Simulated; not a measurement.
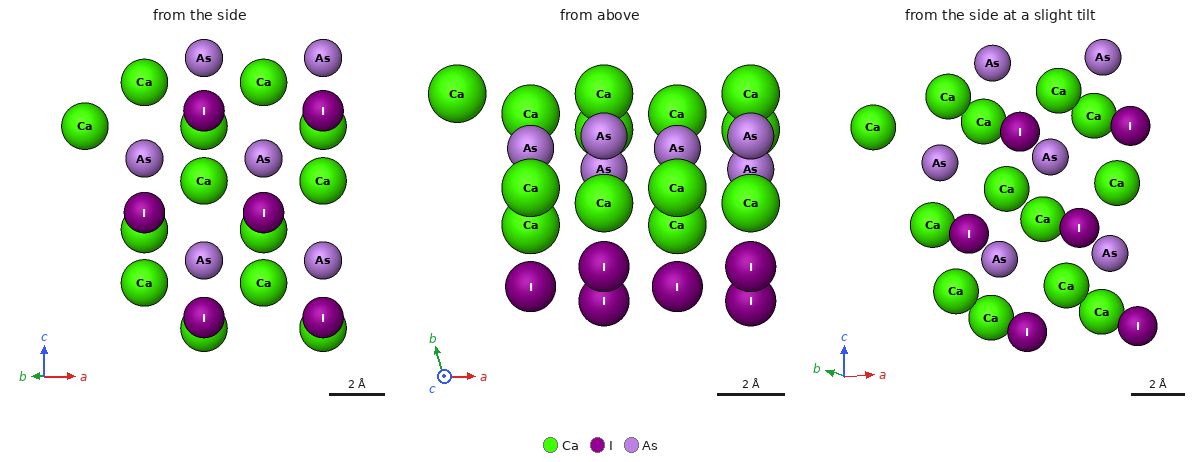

A spheres-only picture of a periodic slab, seen from the side, from above and from the side at a slight tilt. The surface normal points up in side views; the vacuum is left out. 2×1 cells are drawn in the plane, with atoms at the edges repeated.

The cell holds 6 Ca, 3 As, 3 I. The slab was cut from bulk Ca2AsI (R-3m).

> How thick is it?

About 10 Å from the lowest to the highest atom.

> Index the surface.

(1 0 1).

Results below were computed with DFT PBE, scalar-relativistic, plane waves, PAW; the settings were wavefunction cutoff 420 eV, k-point mesh 6×4×1, Gaussian smearing of 0.05 eV, no spin polarisation.

> State the work functions.

5.26 eV at the top and 2.90 eV at the bottom.

Origin of the cell: a structure as deposited in the Crystallography Open Database, from which, or from its relaxed cell, a slab was cut. The atoms were relaxed in a fixed cell with DFT PBE, scalar-relativistic, plane waves, PAW.

Run time: the PBE relaxation behind this (12 atoms in its input) needed 15 min of wall time on one thread (processor not recorded). The program was a development build.
